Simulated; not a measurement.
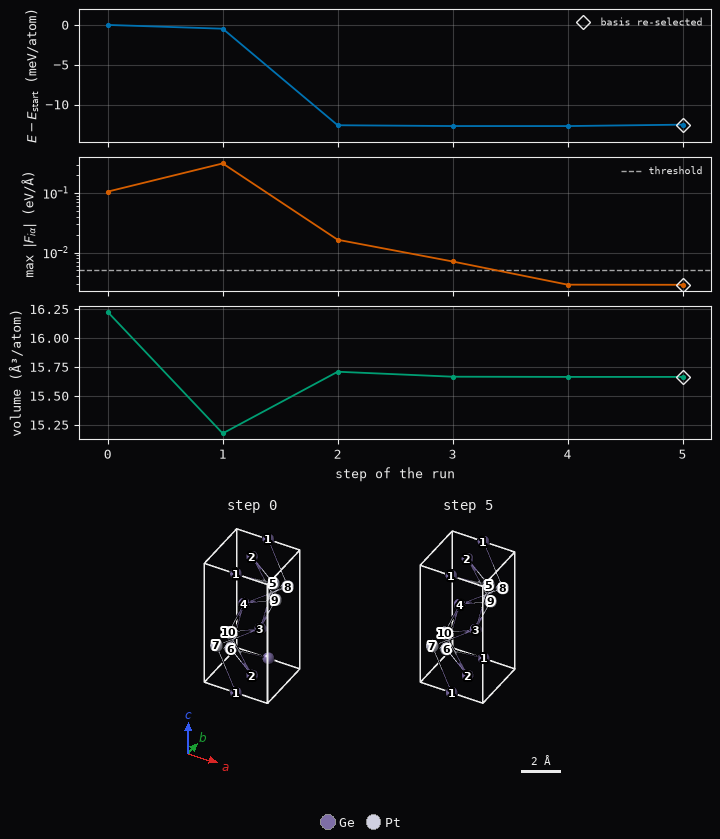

First and last geometry of a relaxation of crystalline Ge₂Pt₃ (set up in P2_1/m), with the history of the run. Style: ball-and-stick. Shown: the cell of the calculation, slightly off an axis.

Method: DFT LDA, scalar-relativistic, plane waves, PAW. Set-up: plane-wave cutoff 420 eV; k-point mesh 10 × 6 × 6; occupations gaussian; smearing width 0.1 eV; no spin polarisation; cell and atoms relaxed; force threshold 0.005 eV/Å; at most 80 steps.

Read the history and describe the run.

Answer. It converged. The energy falls by 12.5 meV per atom in 4 accepted moves (5 points after the start). The largest force component goes from 0.11 to 0.0029 eV/Å. Pressure: −6.74 GPa at the start and 0.01 GPa at the end. The SCF was repeated once at an unchanged geometry on a basis and grid sized afresh for the cell, which shifted the energy by 0.2 meV per atom at most. The largest moves relative to the cell, 0.010 Å, are those of Pt5 and Pt6. Pt6 goes roughly along −c. Largest moves by element: Pt 0.010 Å, Ge 0.003 Å. The drawn cell changes as follows: a 3.494 → 3.458 Å (−1.0 %), b 7.585 → 7.531 Å (−0.7 %), c 6.364 → 6.257 Å (−1.7 %), β 105.8° → 106.0°; the volume changes by −3.5 %. Near-neighbour distances that change, for instance: Ge1–Pt7 2.666 → 2.631 Å, Ge3–Pt10 2.559 → 2.529 Å, Ge1–Pt5 2.613 → 2.589 Å. Within 0.06 Å the space group is Cmcm at the start and Cmcm at the end; at a tighter tolerance it can be lower. The run took 2.2 min on 4 threads of Oxide Virtual Turin-like Processor (Zen 5), on a shared host, peak memory 1.7 GiB.

| step | E − E(0), meV/atom | largest force component, eV/Å | pressure, GPa | volume, Å³/atom | note |
| --- | --- | --- | --- | --- | --- |
| 0 | 0.00 | 0.1054 | -6.74 | 16.225 |  |
| 1 | -0.47 | 0.3138 | 7.60 | 15.176 |  |
| 2 | -12.60 | 0.0164 | -0.56 | 15.709 |  |
| 3 | -12.70 | 0.0071 | -0.01 | 15.666 |  |
| 4 | -12.71 | 0.0029 | 0.00 | 15.664 |  |
| 5 | -12.53 | 0.0029 | 0.01 | 15.664 | same geometry, new basis |
